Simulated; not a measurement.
System: SiO₂, space group P3_221 (No. 154), 9 atoms in the cell.

```cif
data_structure
_symmetry_space_group_name_H-M 'P3_221'
_symmetry_Int_Tables_number 154
_cell_length_a 4.9166
_cell_length_b 4.9166
_cell_length_c 5.4316
_cell_angle_alpha 90.000
_cell_angle_beta 90.000
_cell_angle_gamma 120.000
_cell_volume 113.71
loop_
_atom_site_label
_atom_site_type_symbol
_atom_site_symmetry_multiplicity
_atom_site_Wyckoff_symbol
_atom_site_fract_x
_atom_site_fract_y
_atom_site_fract_z
_atom_site_occupancy
Si1 Si 3 a 0.46880 0.00000 0.66667 1
O1 O 6 c 0.73144 0.14454 0.45218 1
```

Level of theory: PBEsol, built-in PAW, no spin polarisation, no spin-orbit coupling, 6×6×5 k mesh, 420 eV cutoff, Fermi-Dirac smearing of 0.05 eV.

What does the calculation give for the electronic structure? The path is Γ–M–K–Γ–A–L–H–A|L–M|K–H.

The bands leave a gap. The gap along this path is 5.83 eV and indirect, from the valence-band top at K to the conduction-band bottom at Γ; the smallest direct gap is 6.12 eV, between Γ and A. At M the top valence band lies only 0.03 eV lower. The top valence level at K is a single band, not degenerate (spin aside). The top valence band spans 0.6 eV and the lowest conduction band 3.0 eV. The direct gaps are 9.40 eV at H, 7.87 eV at A and 8.12 eV at M.

The PAW data sets were made with another functional. LDA, GGA and most meta-GGA functionals understate gaps.

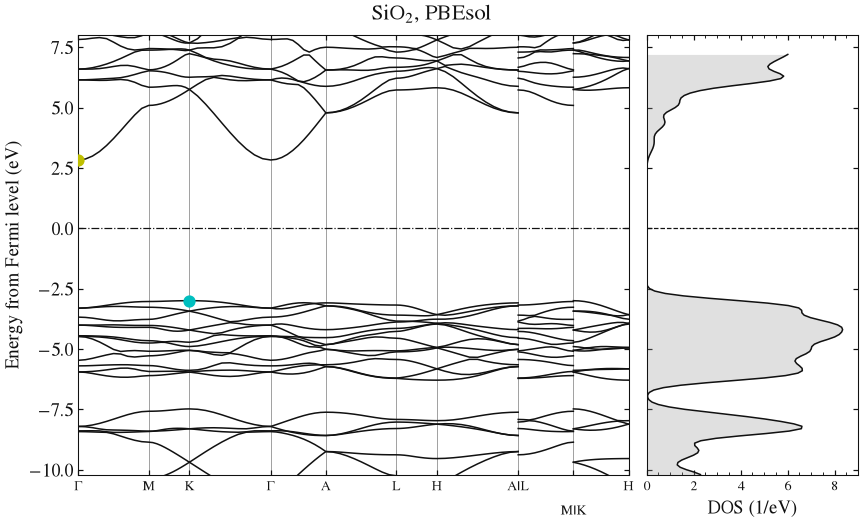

Band structure and density of states. Energies are counted from the Fermi level. The DOS curve is built from the levels of the k mesh with Gaussians 0.55 eV wide, which also blur the band edges; ripples of that width can come from the mesh.

The PBEsol band structure behind this (9 atoms in its input) needed 15 s (wall time) on 4 threads of Arm Neoverse V2, with a peak memory of 0.54 GiB. The command was `dft run input.yaml --threads 4 --pin off --max-ram 11264MiB --backend cpu --events-out ev --progress --plain --runs-dir out`. The host was shared, so the time is rough. The program was a development build.
